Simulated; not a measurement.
# Calculations on LiCrS2

## 1. Relaxation

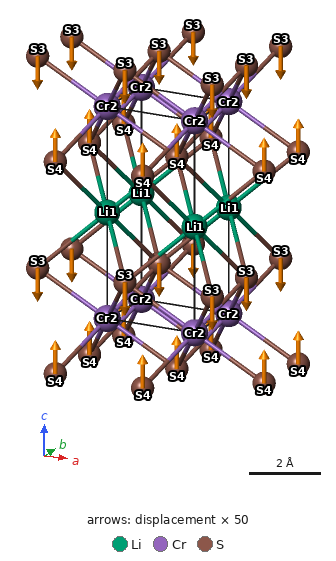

This is a relaxation of crystalline LiCrS2 (set up in P-3m1). The starting structure is drawn; orange arrows show the displacements (the part carried along by the change of the cell is left out), 50 times their true length.

Style: ball-and-stick. Shown: the cell of the calculation, slightly off an axis.

Case: volume × 1.03, shape and atoms relaxed.

The calculation used DFT r2SCAN, scalar-relativistic, plane waves, PAW. (plane-wave cutoff 500 eV; k-point mesh 9 × 9 × 6; occupations gaussian; smearing width 0.02 eV; collinear spin; cell relaxed at fixed volume; force threshold 0.01 eV/Å; at most 30 steps)

### Atoms of which element are displaced furthest, and by how much?

Sulfur: up to 0.019 Å, against 0.000 Å for chromium.

### What did the optimiser do to the structure, and how much energy did it gain?

After 2 accepted moves (3 points after the start) the energy has fallen by 1.0 meV per atom. The largest force component goes from 0.19 to 0.0028 eV/Å. The pressure goes from −2.47 to −1.80 GPa. The SCF was repeated once at an unchanged geometry on a basis and grid sized afresh for the cell, which shifted the energy by less than 0.05 meV per atom at most. The largest moves relative to the cell, 0.019 Å, are those of S3 and S4. S4 goes along +c. Cr and Li stay in place. The drawn cell changes at constant volume: a = b 3.531 → 3.522 Å (−0.2 %), c 6.051 → 6.080 Å (+0.5 %). Near-neighbour distances that change, for instance: Li1–S3 2.640 → 2.653 Å, Cr2–S3 2.444 → 2.433 Å. The space group stays P-3m1 (No. 164).

## 2. Relaxation

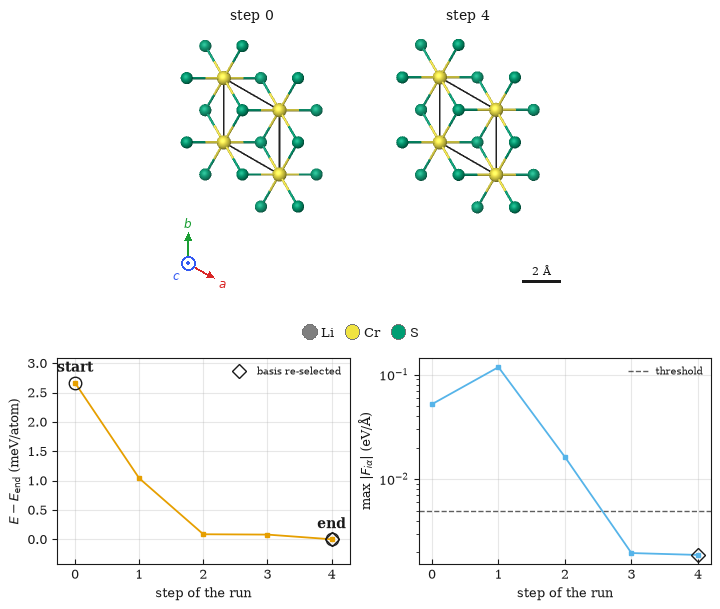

First and last geometry of a relaxation of crystalline LiCrS$_{2}$ (set up in P-3m1), with the history of the run. Style: ball-and-stick. Shown: the cell of the calculation, along the c axis.

Computed with DFT r2SCAN, scalar-relativistic, plane waves, PAW; settings changed.

Input file:
```yaml
crystal:
  lattice:
    - [3.4559983565, 0.0, 0.0]
    - [-1.7279991783, 2.9929823722, 0.0]
    - [0.0, 0.0, 6.02]
  atoms:
    - { symbol: Li, position: [0.0, 0.0, 0.5] }
    - { symbol: Cr, position: [0.0, 0.0, 0.0], spin: 3.04 }
    - { symbol: S, position: [0.3333333333, 0.6666666667, 0.2247] }
    - { symbol: S, position: [0.6666666667, 0.3333333333, 0.7753] }
basis:
  ecutwfc: 500
kpoints:
  mp_grid: { grid: [9, 9, 6] }
hamiltonian:
  xc: r2scan
scf:
  occupations: { method: methfessel_paxton, width: 0.1 }
output:
  forces: true
  eigenvalues: true
  stress: true
magnetization:
  spin_polarized: true
relax:
  adjacent_minimum: "off"
  f_tol: 0.005
  max_steps: 80
  cell: { stress_tol: 0.05 }
```

Run as
```bash
dft run input.yaml --threads 1 --pin off --max-ram 2560MiB --backend cpu --events-out ev --progress --plain --runs-dir out
```

What do the curves and the structures tell?

It converged. The largest moves relative to the cell, 0.011 Å, are those of S3 and S4. S3 goes along −c. Li and Cr stay in place. The volume changes by +1.8 %, with a = b 3.456 → 3.496 Å (+1.2 %), c 6.020 → 5.991 Å (−0.5 %). Among the contacts that change: Li1–S3 2.594 → 2.614 Å, Cr2–S3 2.411 → 2.420 Å. The space group stays P-3m1 (No. 164). The energy falls by 2.7 meV per atom in 3 accepted moves (4 points after the start). The largest force component goes from 0.052 to 0.0019 eV/Å. The pressure goes from 1.43 to 0.02 GPa. The SCF was repeated once at an unchanged geometry on a basis and grid sized afresh for the cell, which shifted the energy by 0.1 meV per atom at most.

## 3. A change

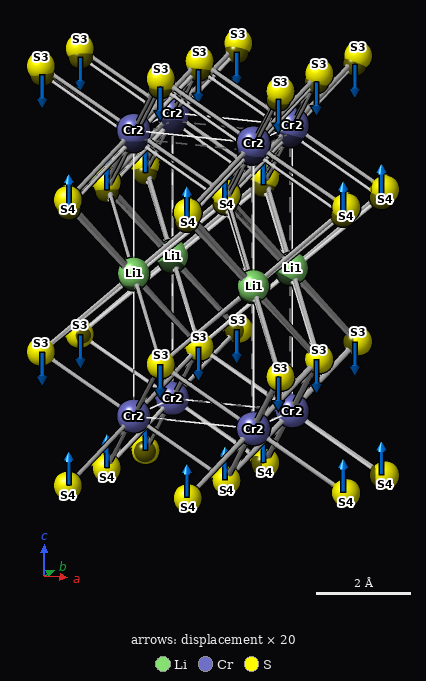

A crystal of LiCrS₂ (set up in P-3m1), drawn pale, and a changed version of it, drawn solid. The blue arrows show how the atoms are displaced (without the part that the change of the cell carries along), magnified 20 times. The picture is a ball-and-stick view of the cell of the calculation, seen slightly off an axis.

Computed with an electronic-structure code, DFT r2SCAN, scalar-relativistic, plane waves, PAW. Settings: plane-wave cutoff 500 eV; k-point mesh 9 × 9 × 6; occupations gaussian; smearing width 0.02 eV; collinear spin.

### What was done to the structure, and with what result?

The volume is changed by +6.0 %. The cell's shape and the atoms are relaxed at that volume. Energy change: +10.4 meV per atom. The pressure goes from 0.0 to −3.3 GPa. The absolute magnetisation per cell goes from 3.33 to 3.38 μB (net moment 3.00 and 3.00 μB). The volume changes by +6.0 %, with a = b 3.496 → 3.548 Å (+1.5 %), c 5.991 → 6.167 Å (+2.9 %). The largest moves relative to the cell, 0.039 Å, are those of S3 and S4. S4 goes along +c. Li and Cr stay in place. Some distances before and after: Li–S 2.614 → 2.693 Å, Cr–S 2.420 → 2.445 Å. The space group stays P-3m1 (No. 164).

Run times: 4 timed runs behind this (inputs of 4 atoms) took 72 s to 2 min of wall time each, on one thread of Intel Xeon Platinum 8559C (Emerald Rapids). Among them: r2SCAN fixed-volume relaxation (2 runs), 72 to 75 s each; r2SCAN cell relaxation, 2 min. The times give a sense of scale, and aren't a controlled comparison. The hosts were shared, so the times are rough. The program was a development build.
